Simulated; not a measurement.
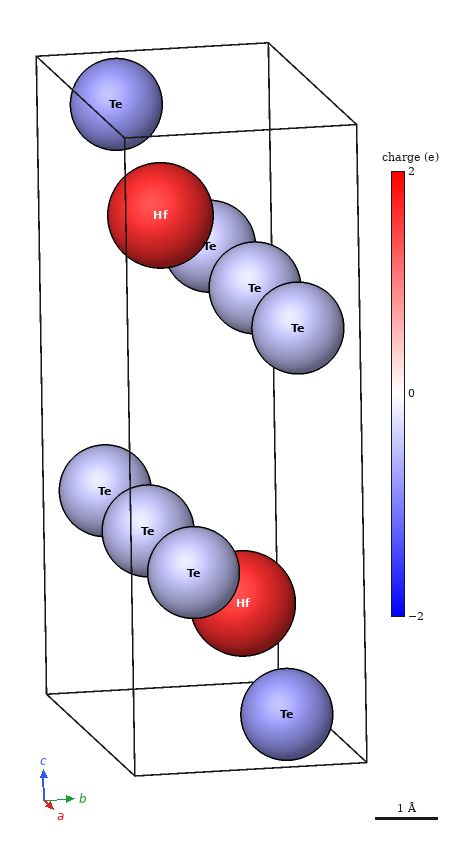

An orthographic spheres-only view of the structure, slightly off an axis. The edges of the simulation cell are marked. The atoms of this HfTe$_{3}$ cell are coloured by their Bader charge.

Electronic-structure method: DFT PBE, scalar-relativistic, plane waves, PAW. Parameters: plane waves up to 420 eV, a 6×10×4 sampling of the Brillouin zone, Gaussian smearing of 0.1 eV, no spin polarisation.

> What charges do the elements carry?

Most positive: Hf; most negative: Te. Charges: about Hf +1.6 e; Te -0.8 to -0.4 e.

The structure was taken from a structure listed in the Materials Project. Earlier steps of the study, as a rule a relaxation of our own, may have changed the cell and positions, so they can lie some per cent off the listed ones. A calculation with the program used it as input.

Time and hardware: a run of the PBE single point behind this (8 atoms in its input) took 7.9 min on one thread of Arm Neoverse V1, with a peak memory of 2.1 GiB. The host was shared with other jobs. The program was a development build.
